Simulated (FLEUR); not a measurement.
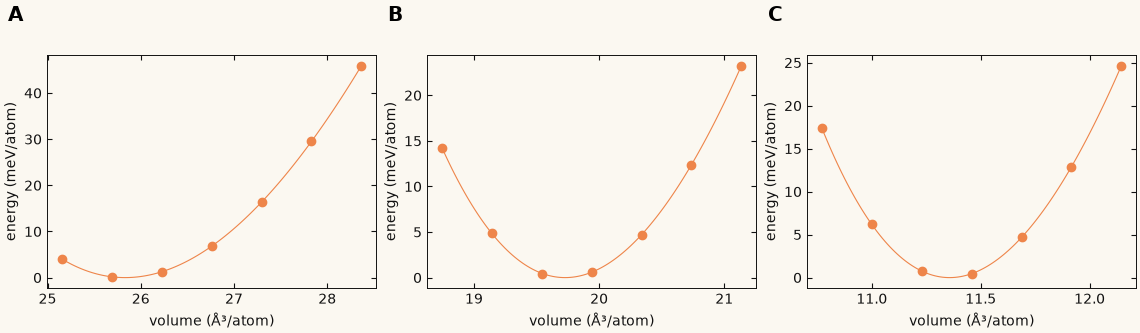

Each panel shows the energy against volume for one of these solids: Cu, I4/mmm (No. 139); PbO, P4/nmm (No. 129); TiTe₂, P-3m1 (No. 164).

Calculation (FLEUR MaX-R8.1 (later development tree)): all-electron LAPW DFT, no spin polarisation; energies at scaled volumes of the given cell, shape and fractions fixed, counted from the fit's minimum, third-order Birch-Murnaghan fit. Level: PBEsol.

### Which panel belongs to which solid?

A is TiTe₂ (energy from 0.18 meV/atom to 45.88 meV/atom, V0 25.83 Å³/atom, B0 69.5 GPa); B is PbO (energy from 0.38 meV/atom to 23.23 meV/atom, V0 19.73 Å³/atom, B0 84.4 GPa); C is Cu (energy from 0.42 meV/atom to 24.62 meV/atom, V0 11.36 Å³/atom, B0 165 GPa).

For Cu, limits of the calculation: the atomic fractions, and in a volume scan the shape, are frozen while scaling, which makes layered, chain and framework solids too stiff.

For PbO, limits of the calculation: spin-orbit coupling left out, heavy elements; the atomic fractions, and in a volume scan the shape, are frozen while scaling, which makes layered, chain and framework solids too stiff.

For TiTe₂, limits of the calculation: the atomic fractions, and in a volume scan the shape, are frozen while scaling, which makes layered, chain and framework solids too stiff.
